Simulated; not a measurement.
## Geometry relaxation of Mo₅Si₃ (part 1 of 2)

System: Mo₅Si₃ (16 atoms in the cell).
Method: DFT r2SCAN, scalar-relativistic, plane waves, PAW, no spin polarisation.

The structure derives from an entry of the Crystallography Open Database. Figures and captions count atoms from 1; the log counts them from 0 in places.

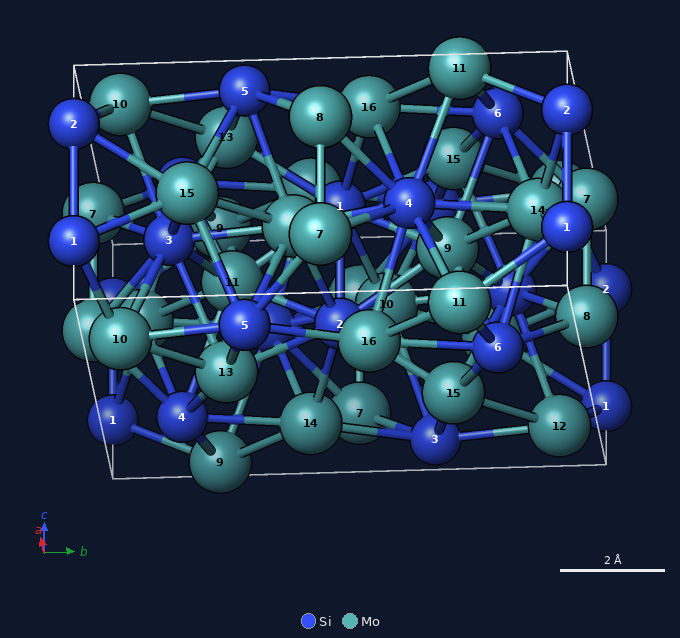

The starting structure (ball-and-stick view of the cell 2 times as large as that of the calculation, set on its symmetry axes, seen at an oblique angle; atoms are numbered from 1 in the order of the input).

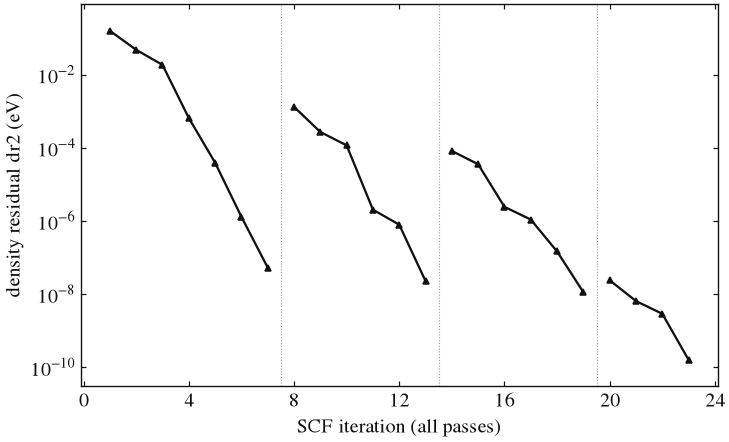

Convergence of the self-consistent field: density residual dr2 against the SCF iteration. The dotted lines part the SCF passes of the relaxation: geometry steps, rejected trials and re-solves on a re-selected basis. The passes take 7, 6, 6 and 4 iterations.

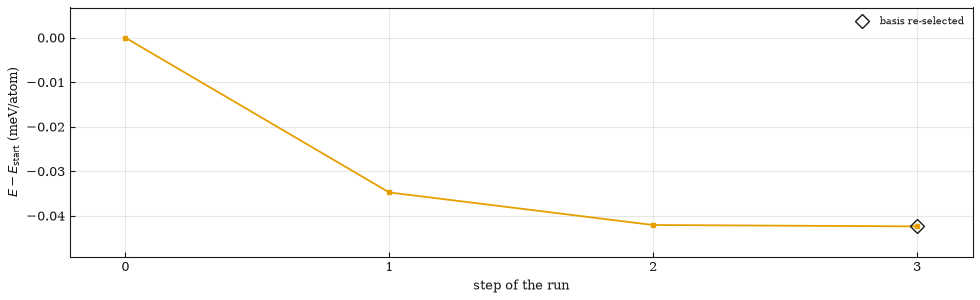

Progress of the relaxation, step by step (the first geometry is step 0 here and step 1 in the log). The energy falls by next to nothing (0.0 meV per atom) in 2 geometry steps. Largest force component: 0.025 eV/Å at the start, 0.0015 eV/Å at the end. Pressure: 2.41 GPa at the start and 2.37 GPa at the end. The atoms keep their places relative to the cell (all moves are under 0.005 Å). The space group stays I4/mcm (No. 140). A last SCF at the same geometry on a re-selected plane-wave basis shifts the energy by next to nothing (0.0 meV per atom). (Atoms are counted from 1 in the order of the input.)

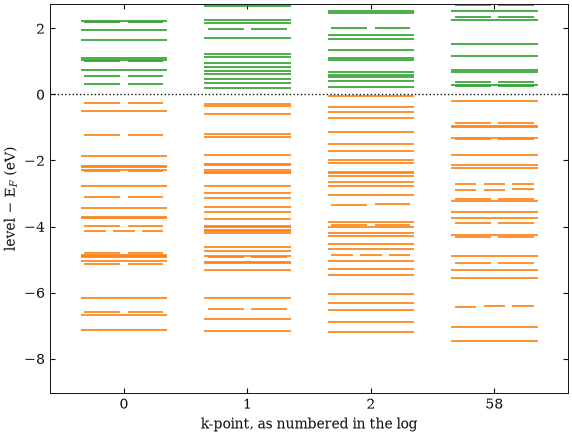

Kohn–Sham levels near the Fermi level (dotted) at the few k-points that the log prints; levels within 0.02 eV of each other stand side by side. The system is metallic on the full mesh.

The input that produced these results follows, with the program's output.

The input:
```yaml
crystal:
  lattice:
    - [-4.8043477686, 4.8043477686, 2.4411497867]
    - [4.8043477686, -4.8043477686, 2.4411497867]
    - [4.8043477686, 4.8043477686, -2.4411497867]
  atoms:
    - { symbol: Si, position: [0.25, 0.25, 0.0] }
    - { symbol: Si, position: [0.75, 0.75, 0.0] }
    - { symbol: Si, position: [0.6670473194, 0.1670473194, 0.8340946388] }
    - { symbol: Si, position: [0.1670473194, 0.3329526806, 0.5] }
    - { symbol: Si, position: [0.3329526806, 0.8329526806, 0.1659053612] }
    - { symbol: Si, position: [0.8329526806, 0.6670473194, 0.5] }
    - { symbol: Mo, position: [0.75, 0.25, 0.5] }
    - { symbol: Mo, position: [0.25, 0.75, 0.5] }
    - { symbol: Mo, position: [0.2240146306, 0.0769066605, 0.3009212911] }
    - { symbol: Mo, position: [0.0769066605, 0.7759853694, 0.8528920299] }
    - { symbol: Mo, position: [0.7759853694, 0.9230933395, 0.6990787089] }
    - { symbol: Mo, position: [0.9230933395, 0.2240146306, 0.1471079701] }
    - { symbol: Mo, position: [0.2759853694, 0.5769066605, 0.8528920299] }
    - { symbol: Mo, position: [0.4230933395, 0.2759853694, 0.6990787089] }
    - { symbol: Mo, position: [0.7240146306, 0.4230933395, 0.1471079701] }
    - { symbol: Mo, position: [0.5769066605, 0.7240146306, 0.3009212911] }
basis:
  ecutwfc: 500
  ecutrho_ratio: 4
kpoints:
  mp_grid: { grid: [8, 8, 8] }
hamiltonian:
  xc: r2scan
scf:
  occupations: { method: gaussian, width: 0.05 }
output:
  forces: true
  stress: true
  eigenvalues: true
relax:
  f_tol: 0.01
  max_steps: 40
  cell: { stress_tol: 0.1, fix: [volume] }
```

Launched with:
```bash
dft run input.yaml --threads 4 --pin off --max-ram 10240MiB --backend cpu --events-out ev --progress --plain --runs-dir out
```

The program's output:
```
Engine: dft, x86_64-unknown-linux-gnu
Pseudopotentials: kind: paw
Pseudopotential: Si, paw, valence charge 4, recommended cutoff 500 eV (meta_gga), Si.paw
Pseudopotential: Mo, paw, valence charge 14, recommended cutoff 500 eV (meta_gga), Mo.paw
Functional definition: r2SCAN
  parameter k0 = 0.174
  parameter k1 = 0.065
  parameter a1 = 4.9479
  exchange = r2scan_x(k0 = k0, k1 = k1, a1 = a1)
  correlation = r2scan_c
Crystal: 16 atoms, lattice volume = 225.384 Å³
Basis set: ecut = 500 eV, 5729 PW (Γ), exchange–correlation on 216×216×216 points (64 copies of the dense FFT grid, shifted against one another)
Bands: 99, of which v1, the nominal top of the filled ones, is band 82 counted from 1 (81 counted from 0)
Symmetry: 16 space group operations
Space group: I4/mcm (ITA 140), of the structure as read, at distance tolerance 6.1e-5 Å
k-points: 59 of 512
Non-local potential: Si, projectors of the file, l = 0: 2, l = 1: 2, l = 2: 2
Non-local potential: Mo, projectors of the file, l = 0: 3, l = 1: 2, l = 2: 2, l = 3: 1
PAW form: soft (Blöchl's): semilocal exchange-correlation on the pseudo side does not see the compensation charge
PAW frozen core: Si, regenerated for the run's functional (the file was generated under x = pbe(κ = 0.804, μ = 0.2195149727645171), c = pbe(β = 0.06672455060314922))
PAW frozen core: Mo, regenerated for the run's functional (the file was generated under x = pbe(κ = 0.804, μ = 0.2195149727645171), c = pbe(β = 0.06672455060314922))
PAW one-centre angular grid: Si, 302 points (default); XC on 160 Gauss nodes
PAW one-centre angular grid: Mo, 590 points (default); XC on 160 Gauss nodes
Initial density: superposition of atomic densities (neutral atoms: chi_scale 0, normalization atom), corrected by the library's trained network
Initial wavefunctions: pseudopotential atomic-orbital guess
Functional: x = r2scan, c = r2scan; τ floored in thin density (d = 2e-4 eV/Å³)
SCF iter   1: F=—  HF=-53516.667506 eV  |F-HF|=—  |Δ(HF+E_count)|=         —  Δρ=1.03e-2  dr2=1.57e-1  dr2_τ=2.36e-1  ethr=1.77e-3  ⟨swp⟩=6.0  Hψ=21363  notcnv=0  defer=25
preconditioner: auto → Kerker (q_TF=auto, 2.587 Å⁻¹)  [metal: Δε(μ)=0.025 eV  Ē_g=5.768 eV  σ=0.050 eV  W_gap=0.27  n_scr=54 (ndim 8)  ℏωp=22.7 eV  f_vac=0.000  D(μ)=5.92/eV (n_scr^D=44)]
SCF iter   2: F=—  HF=-53516.760383 eV  |F-HF|=—  |Δ(HF+E_count)|=   9.29e-2  Δρ=6.02e-3  dr2=4.75e-2  dr2_τ=2.62e-3  ethr=9.58e-5  ⟨swp⟩=2.0  Hψ=9673  notcnv=0  defer=534
SCF iter   3: F=—  HF=-53516.760715 eV  |F-HF|=—  |Δ(HF+E_count)|=   3.32e-4  Δρ=2.02e-3  dr2=1.84e-2  dr2_τ=2.63e-3  ethr=2.90e-5  ⟨swp⟩=2.3  Hψ=10174  notcnv=0  defer=534
SCF iter   4: F=—  HF=-53516.759643 eV  |F-HF|=—  |Δ(HF+E_count)|=   1.07e-3  Δρ=5.24e-4  dr2=6.52e-4  dr2_τ=9.55e-5  ethr=1.12e-5  ⟨swp⟩=2.0  Hψ=7053  notcnv=0  defer=534
SCF iter   5: F=—  HF=-53516.759632 eV  |F-HF|=—  |Δ(HF+E_count)|=   1.18e-5  Δρ=1.45e-4  dr2=3.91e-5  dr2_τ=1.37e-6  ethr=3.98e-7  ⟨swp⟩=2.0  Hψ=7773  notcnv=0  defer=534
SCF iter   6: F=—  HF=-53516.759279 eV  |F-HF|=—  |Δ(HF+E_count)|=   3.52e-4  Δρ=2.12e-5  dr2=1.30e-6  dr2_τ=7.58e-8  ethr=2.38e-8  ⟨swp⟩=2.0  Hψ=7878  notcnv=0  defer=534
SCF iter   7: F=-53516.759279 eV  HF=-53516.759279 eV  |F-HF|=2.31e-9  |Δ(HF+E_count)|=   2.41e-7  Δρ=4.24e-6  dr2=5.31e-8  dr2_τ=1.44e-9  ethr=6.10e-11  ⟨swp⟩=8.9  Hψ=26774  notcnv=0
SCF 1 converged in 7 iterations: F = -53516.759279 eV  dr2 = 5.31e-8
  greatest PAW one-centre occupation: 0.997 electrons in one spin orbital (limit 2), on the Mo atom at site 7 (counted from 0), in its partial waves of l = 0
relax step   1: F+E_penalty+E_count = -53516.75927947 eV  Δ(F+E_penalty+E_count) = +0.000e0 eV  max|allowed force component| = 2.455e-2 eV/Å  Δτ_max = 0.0000 Å  P = +2.414 GPa  Ω = 225.384 Å³  fix = [volume]  reactions: volume +2.414 GPa  (7 SCF iters, dr2 threshold 1.00e-7 eV, accepted)
Basis set: ecut = 500 eV, 5713 PW (Γ), exchange–correlation on 216×216×216 points (64 copies of the dense FFT grid, shifted against one another)
Initial density: handed on by an earlier stage of this run
Initial wavefunctions: those handed on with the density
iter 1 solved again at ethr=8.24e-7 eV; its pass at ethr=3.10e-3 eV (dr2=1.35e-3 eV) is discarded
SCF iter   1: F=—  HF=-53516.757709 eV  |F-HF|=—  |Δ(HF+E_count)|=         —  Δρ=4.33e-4  dr2=1.31e-3  dr2_τ=4.23e-3  ethr=8.24e-7  ⟨swp⟩=2.0  Hψ=23805  notcnv=0
preconditioner: auto → Kerker (q_TF=auto, 2.587 Å⁻¹)  [metal: Δε(μ)=0.015 eV  Ē_g=5.745 eV  σ=0.050 eV  W_gap=0.17  n_scr=54 (ndim 8)  ℏωp=22.7 eV  f_vac=0.000  D(μ)=5.86/eV (n_scr^D=44)]
SCF iter   2: F=—  HF=-53516.760195 eV  |F-HF|=—  |Δ(HF+E_count)|=   2.49e-3  Δρ=2.50e-4  dr2=2.70e-4  dr2_τ=1.51e-5  ethr=7.97e-7  ⟨swp⟩=2.0  Hψ=9962  notcnv=0
SCF iter   3: F=—  HF=-53516.759844 eV  |F-HF|=—  |Δ(HF+E_count)|=   3.51e-4  Δρ=1.09e-4  dr2=1.16e-4  dr2_τ=7.78e-6  ethr=1.65e-7  ⟨swp⟩=2.0  Hψ=7476  notcnv=0
SCF iter   4: F=—  HF=-53516.759835 eV  |F-HF|=—  |Δ(HF+E_count)|=   9.13e-6  Δρ=3.21e-5  dr2=2.03e-6  dr2_τ=3.59e-7  ethr=7.04e-8  ⟨swp⟩=2.1  Hψ=7351  notcnv=0
SCF iter   5: F=—  HF=-53516.759835 eV  |F-HF|=—  |Δ(HF+E_count)|=   1.19e-8  Δρ=1.71e-5  dr2=7.88e-7  dr2_τ=5.16e-8  ethr=1.86e-10  ⟨swp⟩=7.0  Hψ=23709  notcnv=0
SCF iter   6: F=-53516.759835 eV  HF=-53516.759835 eV  |F-HF|=2.47e-9  |Δ(HF+E_count)|=   2.27e-9  Δρ=2.95e-6  dr2=2.27e-8  dr2_τ=2.31e-9  ethr=1.86e-10  ⟨swp⟩=2.6  Hψ=19336  notcnv=0
SCF 2 converged in 6 iterations: F = -53516.759835 eV  dr2 = 2.27e-8
relax step   2: F+E_penalty+E_count = -53516.75983472 eV  Δ(F+E_penalty+E_count) = -5.553e-4 eV  max|allowed force component| = 1.659e-2 eV/Å  Δτ_max = 0.0022 Å  P = +2.358 GPa  Ω = 225.384 Å³  energy of the carried Pulay correction = -1.356e-17 eV  fix = [volume]  reactions: volume +2.358 GPa  (6 SCF iters, dr2 threshold 3.05e-7 eV, accepted)
iter 1 solved again at ethr=5.25e-8 eV; its pass at ethr=3.10e-3 eV (dr2=8.62e-5 eV) is discarded
SCF iter   1: F=—  HF=-53516.759889 eV  |F-HF|=—  |Δ(HF+E_count)|=         —  Δρ=1.37e-4  dr2=8.16e-5  dr2_τ=7.61e-4  ethr=5.25e-8  ⟨swp⟩=2.0  Hψ=23146  notcnv=0
preconditioner: auto → Kerker (q_TF=auto, 2.587 Å⁻¹)  [metal: Δε(μ)=0.019 eV  Ē_g=5.745 eV  σ=0.050 eV  W_gap=0.21  n_scr=54 (ndim 8)  ℏωp=22.7 eV  f_vac=0.000  D(μ)=5.80/eV (n_scr^D=44)]
SCF iter   2: F=—  HF=-53516.760333 eV  |F-HF|=—  |Δ(HF+E_count)|=   4.43e-4  Δρ=8.71e-5  dr2=3.53e-5  dr2_τ=6.20e-7  ethr=4.98e-8  ⟨swp⟩=2.0  Hψ=10635  notcnv=0
SCF iter   3: F=—  HF=-53516.759953 eV  |F-HF|=—  |Δ(HF+E_count)|=   3.80e-4  Δρ=2.72e-5  dr2=2.42e-6  dr2_τ=4.62e-7  ethr=2.15e-8  ⟨swp⟩=2.0  Hψ=8274  notcnv=0
SCF iter   4: F=—  HF=-53516.759952 eV  |F-HF|=—  |Δ(HF+E_count)|=   3.19e-7  Δρ=1.35e-5  dr2=1.09e-6  dr2_τ=1.25e-7  ethr=1.47e-9  ⟨swp⟩=2.0  Hψ=8287  notcnv=0
SCF iter   5: F=—  HF=-53516.759952 eV  |F-HF|=—  |Δ(HF+E_count)|=   7.42e-8  Δρ=8.93e-6  dr2=1.46e-7  dr2_τ=1.01e-8  ethr=6.62e-10  ⟨swp⟩=1.9  Hψ=6150  notcnv=0
SCF iter   6: F=-53516.759952 eV  HF=-53516.759952 eV  |F-HF|=5.12e-9  |Δ(HF+E_count)|=  5.68e-10  Δρ=1.65e-6  dr2=1.12e-8  dr2_τ=1.12e-9  ethr=2.58e-11  ⟨swp⟩=5.2  Hψ=19691  notcnv=0
SCF 3 converged in 6 iterations: F = -53516.759952 eV  dr2 = 1.12e-8
relax step   3: F+E_penalty+E_count = -53516.75995220 eV  Δ(F+E_penalty+E_count) = -1.175e-4 eV  max|allowed force component| = 1.504e-3 eV/Å  Δτ_max = 0.0010 Å  P = +2.371 GPa  Ω = 225.384 Å³  energy of the carried Pulay correction = +5.424e-17 eV  fix = [volume]  reactions: volume +2.371 GPa  (6 SCF iters, dr2 threshold 4.23e-8 eV, accepted)
Initial wavefunctions: pseudopotential atomic-orbital guess (no wavefunctions were taken with the density)
iter 1 solved again at ethr=1.29e-7 eV; its pass at ethr=3.10e-3 eV (dr2=2.12e-4 eV) is discarded
SCF iter   1: F=—  HF=-53516.760322 eV  |F-HF|=—  |Δ(HF+E_count)|=         —  Δρ=1.46e-5  dr2=2.38e-8  dr2_τ=3.33e-8  ethr=1.29e-7  ⟨swp⟩=3.3  Hψ=36823  notcnv=0
eigensolver tolerance schedule: the retry pair's looser diagonalisation over-reported the residual by 8907.59 of it (diagonalisation noise at 0.59 of the residual, at the tolerance the schedule requests for it); recorded, not acted on — ethr = c·dr2/N_el stays at c = 1.0e-1
preconditioner: auto → Kerker (q_TF=auto, 2.587 Å⁻¹)  [metal: Δε(μ)=0.018 eV  Ē_g=5.745 eV  σ=0.050 eV  W_gap=0.20  n_scr=54 (ndim 8)  ℏωp=22.7 eV  f_vac=0.000  D(μ)=5.80/eV (n_scr^D=44)]
SCF iter   2: F=—  HF=-53516.759957 eV  |F-HF|=—  |Δ(HF+E_count)|=   3.65e-4  Δρ=7.45e-6  dr2=6.45e-9  dr2_τ=2.51e-8  ethr=1.45e-11  ⟨swp⟩=3.0  Hψ=13664  notcnv=0
SCF iter   3: F=—  HF=-53516.759957 eV  |F-HF|=—  |Δ(HF+E_count)|=   4.20e-7  Δρ=8.86e-7  dr2=2.89e-9  dr2_τ=5.70e-10  ethr=3.93e-12  ⟨swp⟩=2.0  Hψ=8315  notcnv=0
SCF iter   4: F=-53516.759957 eV  HF=-53516.759957 eV  |F-HF|=1.02e-9  |Δ(HF+E_count)|=   1.77e-9  Δρ=4.26e-7  dr2=1.59e-10  dr2_τ=7.95e-11  ethr=1.00e-12  ⟨swp⟩=4.2  Hψ=20700  notcnv=0
SCF 4 converged in 4 iterations: F = -53516.759957 eV  dr2 = 1.59e-10
relax step   4: F+E_penalty+E_count = -53516.75995742 eV  Δ(F+E_penalty+E_count) = -5.218e-6 eV  max|allowed force component| = 1.500e-3 eV/Å  Δτ_max = 0.0000 Å  P = +2.371 GPa  Ω = 225.384 Å³  fix = [volume]  reactions: volume +2.371 GPa  stress off target by 5.76e-3 GPa on what of the cell is left free  SCF on the basis re-selected at this cell (its energy is not comparable with the rows above)  (4 SCF iters)
basis re-selected at this cell: Δ(F+E_penalty+E_count) = -5.218e-6 eV, ΔP = -0.000 GPa vs the last step (what re-selecting the basis moved, of the pressure what is left beyond the Pulay correction that the steps carried, after the strain that the cell walked since its last selection, with what the two solves' SCF thresholds leave and, on support functions, any second-order correction that the steps lacked; it is no measure of the basis error at this ecutwfc). This SCF's stress stands 5.76e-3 GPa from its target on what of the cell is left free (relax.cell.stress_tol is 1.00e-1 GPa) and its largest allowed force component is 1.50e-3 eV/Å (relax.f_tol is 1.00e-2 eV/Å): within both
SCF converged after 4 iterations
Free energy (F): -53516.759957 eV
Harris-Foulkes:  -53516.759957 eV  (|F-HF|=1.02e-9)
Internal energy: -53516.752704 eV  (E = F + TS)
E sigma→0 (E₀):  -53516.756331 eV
Entropy (-TS):   -0.007253 eV (-0.453 meV/atom)
Fermi energy:    18.899212 eV
```

Timing: the r2SCAN fixed-volume relaxation behind this (16 atoms in its input) took 2.3 min of wall time on 4 threads of Intel Xeon Platinum 8259CL (Skylake/Cascade Lake), with a peak memory of 2.3 GiB. The host was shared with other jobs. The program was a development build.
